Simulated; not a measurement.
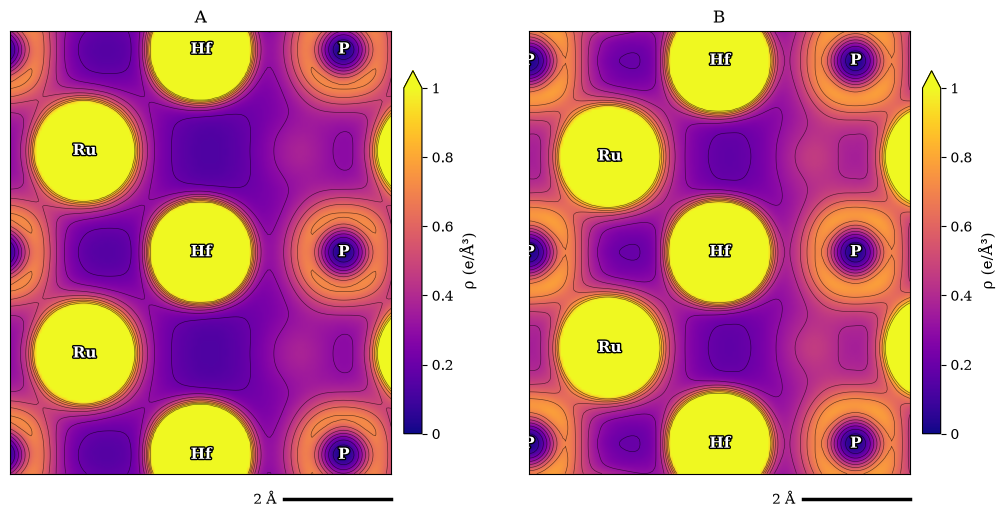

HfPRu. The valence pseudo-density of two cells that differ in size and shape, on the (010) plane of each (indices in the axes of the calculation cell), at one length scale and on one colour scale: A has 15.1 Å³ an atom and B 12.9.

Space group P-62m; a cell that goes back to a database of computed crystals (as listed there, or changed since), not necessarily the ambient phase; computed without spin polarisation.

Method: DFT PBEsol, scalar-relativistic, plane waves, PAW.

The density is the valence pseudo-density of a PAW calculation; it isn't the true density close to the nuclei.

The larger cell:

```cif
data_structure
_symmetry_space_group_name_H-M 'P 1'
_symmetry_Int_Tables_number 1
_cell_length_a 6.4310
_cell_length_b 6.4310
_cell_length_c 3.7907
_cell_angle_alpha 90.000
_cell_angle_beta 90.000
_cell_angle_gamma 120.000
_cell_volume 135.77
loop_
_atom_site_label
_atom_site_type_symbol
_atom_site_fract_x
_atom_site_fract_y
_atom_site_fract_z
_atom_site_occupancy
Hf1 Hf 0.00000 0.58413 0.50000 1
Hf2 Hf 0.41587 0.41587 0.50000 1
Hf3 Hf 0.58413 0.00000 0.50000 1
P1 P 0.66667 0.33333 0.00000 1
P2 P 0.33333 0.66667 0.00000 1
P3 P 0.00000 0.00000 0.50000 1
Ru1 Ru 0.24535 0.00000 0.00000 1
Ru2 Ru 0.75465 0.75465 0.00000 1
Ru3 Ru 0.00000 0.24535 0.00000 1
```

The smaller cell: a = 6.115 Å, b = 6.115 Å, c = 3.582 Å, α = 90.00°, β = 90.00°, γ = 120.00°.

What changes from the larger cell to the smaller?

Answer. From the larger cell to the smaller, the shortest Hf–Ru contact goes from 2.89 to 2.73 Å, and the density at its midpoint from 0.31 to 0.39 e/Å³; Hf–P goes from 2.67 to 2.55 Å, and the density at its midpoint from 0.32 to 0.39 e/Å³; the pressure goes from −7 to 40 GPa.

Timing: of two timed runs behind this (PBEsol fixed-volume relaxation; inputs of 9 atoms), the shorter took 92 s of wall time and the longer 1.8 min, on 2 threads of Arm Neoverse V2. Launch command: `dft run input.yaml --threads 2 --pin off --max-ram 5120MiB --backend cpu --events-out ev --progress --plain --runs-dir out`. The hosts were shared, so the times are rough. The program was a development build.
